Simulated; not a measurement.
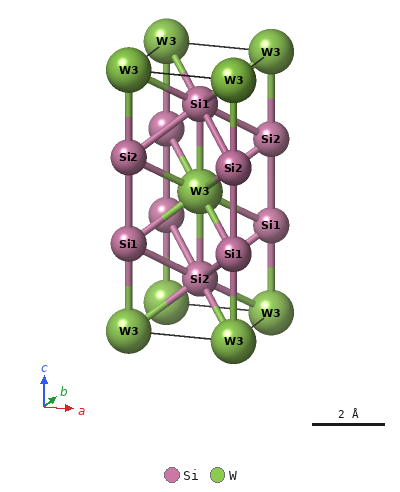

Figure 1. The structure (ball-and-stick view of the cell 2 times as large as that of the calculation, set on its symmetry axes, seen slightly off an axis; atoms are numbered from 1 in the order of the input). An atom can appear more than once, as a periodic image.

## Two runs on WSi2

System: WSi2 (I4/mmm, 3 atoms in the cell).
Method of run 1: DFT PBE, scalar-relativistic, plane waves, PAW, no spin polarisation.

The structure derives from an entry of the Crystallography Open Database. Text and figures count atoms from 1; the logs count them from 0 in places.

## Input file, run 1
```yaml
crystal:
  lattice:
    - [-1.5660627283, 1.5660627283, 3.8154114946]
    - [1.5660627283, -1.5660627283, 3.8154114946]
    - [1.5660627283, 1.5660627283, -3.8154114946]
  atoms:
    - { symbol: Si, position: [0.3345744057, 0.3345744057, 0.0] }
    - { symbol: Si, position: [0.6654255943, 0.6654255943, 0.0] }
    - { symbol: W, position: [0.0, 0.0, 0.0] }
basis:
  ecutwfc: 420
kpoints:
  mp_grid: { grid: [20, 20, 20] }
hamiltonian:
  xc: pbe
scf:
  occupations: { method: gaussian, width: 0.15 }
output:
  forces: true
  stress: true
  eigenvalues: true
```

Command:
```bash
dft run input.yaml --threads 2 --pin off --max-ram 5120MiB --backend cpu --events-out ev --progress --plain --runs-dir out
```

Hardware: 2 threads of Intel Xeon @ 2.50GHz (Skylake/Cascade Lake), 189 GiB of memory available, shared host.

## Output, shortened to warnings, some set-up lines, iterations and results (run 1)
```
Basis set: ecut = 420 eV, 761 PW (Γ), exchange–correlation on 60×60×60 points (8 copies of the dense FFT grid, shifted against one another)
Symmetry: 16 space group operations
k-points: 641 of 8000
Initial density: superposition of atomic densities (neutral atoms: chi_scale 0, normalization atom), corrected by the library's trained network
[...]
SCF iter   1: F=—  HF=-11657.207420 eV  |F-HF|=—  |Δ(HF+E_count)|=         —  Δρ=4.04e-3  dr2=3.78e-3  ethr=1.77e-3  ⟨swp⟩=5.0  Hψ=54979  notcnv=0
SCF iter   2: F=—  HF=-11657.207241 eV  |F-HF|=—  |Δ(HF+E_count)|=   1.79e-4  Δρ=2.36e-3  dr2=1.49e-3  ethr=1.72e-5  ⟨swp⟩=1.0  Hψ=14745  notcnv=0
SCF iter   3: F=—  HF=-11657.207055 eV  |F-HF|=—  |Δ(HF+E_count)|=   1.86e-4  Δρ=2.40e-4  dr2=1.88e-5  ethr=6.77e-6  ⟨swp⟩=2.2  Hψ=13279  notcnv=0
SCF iter   4: F=—  HF=-11657.207053 eV  |F-HF|=—  |Δ(HF+E_count)|=   1.59e-6  Δρ=6.81e-5  dr2=2.59e-6  ethr=8.55e-8  ⟨swp⟩=2.1  Hψ=14005  notcnv=0
SCF iter   5: F=—  HF=-11657.207053 eV  |F-HF|=—  |Δ(HF+E_count)|=   5.12e-7  Δρ=1.92e-5  dr2=1.66e-7  ethr=1.18e-8  ⟨swp⟩=2.4  Hψ=13894  notcnv=0
SCF iter   6: F=-11657.207053 eV  HF=-11657.207053 eV  |F-HF|=2.40e-9  |Δ(HF+E_count)|=   1.91e-8  Δρ=3.39e-6  dr2=4.60e-9  ethr=4.55e-10  ⟨swp⟩=4.5  Hψ=34290  notcnv=0
SCF 1 converged in 6 iterations: F = -11657.207053 eV  dr2 = 4.60e-9
SCF converged after 6 iterations
Free energy (F): -11657.207053 eV
Harris-Foulkes:  -11657.207053 eV  (|F-HF|=2.40e-9)
Internal energy: -11657.204685 eV  (E = F + TS)
E sigma→0 (E₀):  -11657.205869 eV
Entropy (-TS):   -0.002367 eV (-0.789 meV/atom)
Fermi energy:    18.260367 eV
--- Per-component energies (eV) ---
  E_band       = -49.717224
  E_kinetic    = 549.876843
  E_local      = -894.252555  (includes V_loc(G=0)·N_el)
  E_nonlocal   = 52.007655
  E_hartree    = 358.384171
  E_xc         = -385.153473
  E_vxc        = -342.820873  (∫ρ·V_xc dr)
  E_paw        = -9589.053263  (= ΣΔE_a)
  E_vpaw       = -131.298313  (= ΣTr[D̂ρ^β])
  E_aug_tail   = -0.000041  (compensation charges beyond the density's cutoff)
  E_ewald      = -1749.014022
  E_smearing   = -0.002367  (= −TS)
  E_closure    = 0.000000  (closes the sum)
  Σ components = -11657.207053   (vs F -11657.207053, Δ=0.00e0)
--- Forces (eV/Å), atoms counted from 1 ---
  atom   1  Si     0.00000000    -0.00000000    -0.26453391
  atom   2  Si     0.00000000     0.00000000     0.26453391
  atom   3  W      0.00000000     0.00000000     0.00000000
  max |Σ_I F_I| component: 1.39e-17 eV/Å
--- Stress (GPa, compression-positive) ---
       23.580636       0.000000      -0.000000
        0.000000      23.580636       0.000000
        0.000000       0.000000      27.015787
  P = ⅓ Tr σ = 24.7257 GPa (247.257 kbar)
```

For run 2 the input was changed thus:
```diff
-    - [-1.5660627283, 1.5660627283, 3.8154114946]
-    - [1.5660627283, -1.5660627283, 3.8154114946]
-    - [1.5660627283, 1.5660627283, -3.8154114946]
+    - [-1.5902801931, 1.5902801931, 3.8154114946]
+    - [1.5902801931, -1.5902801931, 3.8154114946]
+    - [1.5902801931, 1.5902801931, -3.8154114946]
```

How does run 2 compare with run 1?

With the same functional and potentials, run 2 lies 43.5 meV per atom lower. The pressure goes from 24.73 to 15.83 GPa. The largest force goes from 0.265 to 0.159 eV/Å. The volume per atom goes from 12.48 to 12.87 Å³. The number of SCF iterations is the same.

## Output, shortened to warnings, some set-up lines, iterations and results (run 2)
```
Basis set: ecut = 420 eV, 761 PW (Γ), exchange–correlation on 60×60×60 points (8 copies of the dense FFT grid, shifted against one another)
Symmetry: 16 space group operations
k-points: 641 of 8000
Initial density: superposition of atomic densities (neutral atoms: chi_scale 0, normalization atom), corrected by the library's trained network
[...]
SCF iter   1: F=—  HF=-11657.337598 eV  |F-HF|=—  |Δ(HF+E_count)|=         —  Δρ=3.77e-3  dr2=2.71e-3  ethr=1.77e-3  ⟨swp⟩=5.0  Hψ=54946  notcnv=0
SCF iter   2: F=—  HF=-11657.337695 eV  |F-HF|=—  |Δ(HF+E_count)|=   9.63e-5  Δρ=2.19e-3  dr2=1.07e-3  ethr=1.23e-5  ⟨swp⟩=1.0  Hψ=14751  notcnv=0
SCF iter   3: F=—  HF=-11657.337672 eV  |F-HF|=—  |Δ(HF+E_count)|=   2.33e-5  Δρ=2.17e-4  dr2=1.78e-5  ethr=4.87e-6  ⟨swp⟩=2.4  Hψ=13634  notcnv=0
SCF iter   4: F=—  HF=-11657.337669 eV  |F-HF|=—  |Δ(HF+E_count)|=   2.88e-6  Δρ=6.56e-5  dr2=1.91e-6  ethr=8.07e-8  ⟨swp⟩=2.1  Hψ=13697  notcnv=0
SCF iter   5: F=—  HF=-11657.337668 eV  |F-HF|=—  |Δ(HF+E_count)|=   3.67e-7  Δρ=1.69e-5  dr2=1.34e-7  ethr=8.67e-9  ⟨swp⟩=2.3  Hψ=14023  notcnv=0
SCF iter   6: F=-11657.337668 eV  HF=-11657.337668 eV  |F-HF|=2.73e-9  |Δ(HF+E_count)|=   1.45e-8  Δρ=3.27e-6  dr2=4.82e-9  ethr=4.55e-10  ⟨swp⟩=4.3  Hψ=32931  notcnv=0
SCF 1 converged in 6 iterations: F = -11657.337668 eV  dr2 = 4.82e-9
SCF converged after 6 iterations
Free energy (F): -11657.337668 eV
Harris-Foulkes:  -11657.337668 eV  (|F-HF|=2.73e-9)
Internal energy: -11657.335380 eV  (E = F + TS)
E sigma→0 (E₀):  -11657.336524 eV
Entropy (-TS):   -0.002289 eV (-0.763 meV/atom)
Fermi energy:    17.602198 eV
--- Per-component energies (eV) ---
  E_band       = -62.232985
  E_kinetic    = 546.582608
  E_local      = -912.729233  (includes V_loc(G=0)·N_el)
  E_nonlocal   = 51.476602
  E_hartree    = 362.347113
  E_xc         = -383.938851
  E_vxc        = -341.230426  (∫ρ·V_xc dr)
  E_paw        = -9588.781322  (= ΣΔE_a)
  E_vpaw       = -131.028575  (= ΣTr[D̂ρ^β])
  E_aug_tail   = -0.000060  (compensation charges beyond the density's cutoff)
  E_ewald      = -1732.292236
  E_smearing   = -0.002289  (= −TS)
  E_closure    = 0.000000  (closes the sum)
  Σ components = -11657.337668   (vs F -11657.337668, Δ=0.00e0)
--- Forces (eV/Å), atoms counted from 1 ---
  atom   1  Si     0.00000000     0.00000000    -0.15893583
  atom   2  Si     0.00000000     0.00000000     0.15893583
  atom   3  W      0.00000000     0.00000000     0.00000000
  max |Σ_I F_I| component: 1.80e-16 eV/Å
--- Stress (GPa, compression-positive) ---
       12.589661       0.000000      -0.000000
        0.000000      12.589661       0.000000
       -0.000000       0.000000      22.316866
  P = ⅓ Tr σ = 15.8321 GPa (158.321 kbar)
```

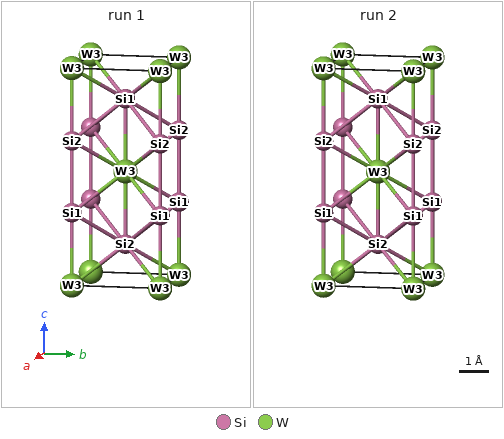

Figure 2. The two input geometries at one scale (ball-and-stick view of the cell 2 times as large as that of the calculation, set on its symmetry axes, seen slightly off an axis). The atoms keep their places relative to the cell (all moves are under 0.005 Å). The drawn cell changes as follows: a = b 3.132 → 3.181 Å (+1.5 %), c stays at 7.631 Å; the volume changes by +3.1 %. Among the contacts that change: Si1–W3 2.549 → 2.579 Å, Si1–Si2 2.563 → 2.593 Å.

## The two runs side by side

```csv
quantity,run 1,run 2
outcome,converged,converged
free energy per atom (eV),−3885.7357,−3885.7792
"energy per atom, smearing taken to zero (eV)",−3885.7353,−3885.7788
gap on the mesh (eV),0.00,0.00
pressure (GPa),24.73,15.83
volume per atom (Å³),12.48,12.87
largest force (eV/Å),0.265,0.159
SCF iterations,6,6
irreducible k-points,641,641
plane waves at Γ,761,761
wall time (shared host),22 s,22 s
```

For both runs: Spin–orbit coupling is left out, which matters for W. For run 1: The cell is under a pressure of 25 GPa at this level, so it is not at its volume of zero pressure.
